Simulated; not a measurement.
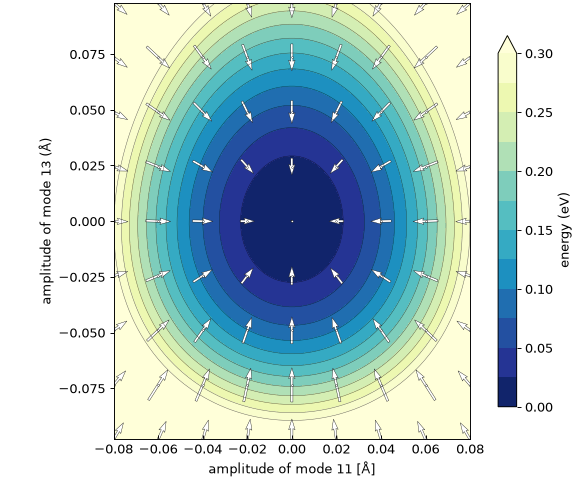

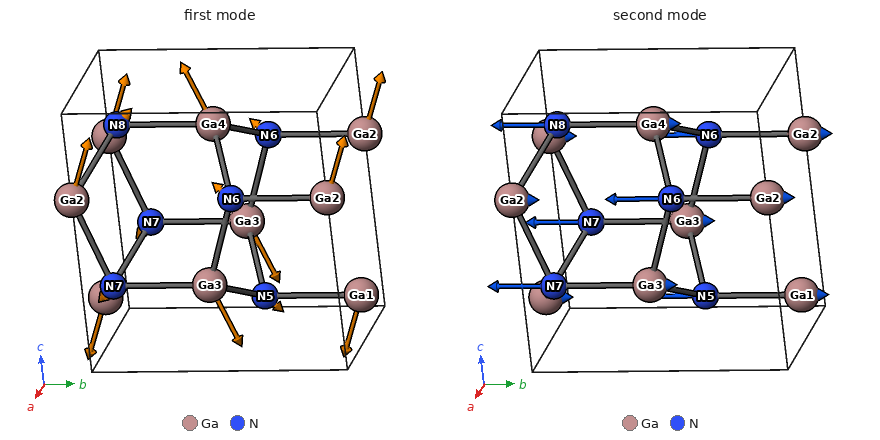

Energy landscape of GaN (P6_3mc, No. 186; 8 atoms in the cell). 
- The energy is mapped over two normal modes frozen in (zone-centre modes of the 8-atom cell of this scan, which folds in the wave vector (0, 1/2, 0) of the primitive cell).
- First axis: amplitude of mode 11 (302 cm⁻¹), largest displacement. Second axis: amplitude of mode 13 (501 cm⁻¹), largest displacement.
- Nothing is relaxed (the cell and all other modes fixed).
- The grid has 9 × 9 points; 45 points were computed and 36 follow by symmetry.
- Points are written as (first, second).
- All energies are given in eV per cell relative to the lowest grid point.
- These are results of DFT PBE, scalar-relativistic, plane waves, PAW, not measurements. Settings: cutoff 520 eV, k-mesh 8×6×6 in the order of the run's cell vectors, gaussian smearing 0.05 eV, no spin polarisation.

In the figure: filled contours, dots at the grid points, arrows along the force (downhill), their lengths compressed, one colour for all values above the top of the scale. Between grid points the surface is interpolated. The second picture is the structure at the lowest point

What does the map say about the system?

The lowest grid point is at (0.00 Å, 0.000 Å). It is the only kind of minimum in the scanned range. The highest grid point, (−0.08 Å, −0.098 Å), lies 0.656 eV above the lowest. The gap on the k-mesh is 1.7 eV at the lowest point and runs from 1.5 to 1.7 eV over the map.

Grid values (eV):

| second ↓, first → | −0.08 | −0.06 | −0.04 | −0.02 | 0.00 | 0.02 | 0.04 | 0.06 | 0.08 |
| --- | --- | --- | --- | --- | --- | --- | --- | --- | --- |
| 0.098 | 0.563 | 0.422 | 0.321 | 0.261 | 0.241 | 0.261 | 0.321 | 0.422 | 0.563 |
| 0.073 | 0.460 | 0.321 | 0.222 | 0.163 | 0.143 | 0.163 | 0.222 | 0.321 | 0.460 |
| 0.049 | 0.378 | 0.242 | 0.145 | 0.086 | 0.067 | 0.086 | 0.145 | 0.242 | 0.378 |
| 0.025 | 0.323 | 0.190 | 0.094 | 0.037 | 0.018 | 0.037 | 0.094 | 0.190 | 0.323 |
| 0.000 | 0.301 | 0.169 | 0.075 | 0.019 | 0.000 | 0.019 | 0.075 | 0.169 | 0.301 |
| −0.025 | 0.316 | 0.187 | 0.094 | 0.038 | 0.020 | 0.038 | 0.094 | 0.187 | 0.316 |
| −0.049 | 0.376 | 0.248 | 0.156 | 0.101 | 0.083 | 0.101 | 0.156 | 0.248 | 0.376 |
| −0.073 | 0.487 | 0.360 | 0.269 | 0.214 | 0.196 | 0.214 | 0.269 | 0.360 | 0.487 |
| −0.098 | 0.656 | 0.529 | 0.439 | 0.385 | 0.367 | 0.385 | 0.439 | 0.529 | 0.656 |

Each point was launched as `dft run input.yaml --threads 4 --pin off --max-ram 8192MiB --backend cpu --events-out ev --progress --plain --runs-dir out`. The whole map (45 points run) took 9.2 min on 4 threads of Intel(R) Xeon(R) Platinum 8488C (Sapphire Rapids) (shared host).

PAW datasets: the set soft_1.
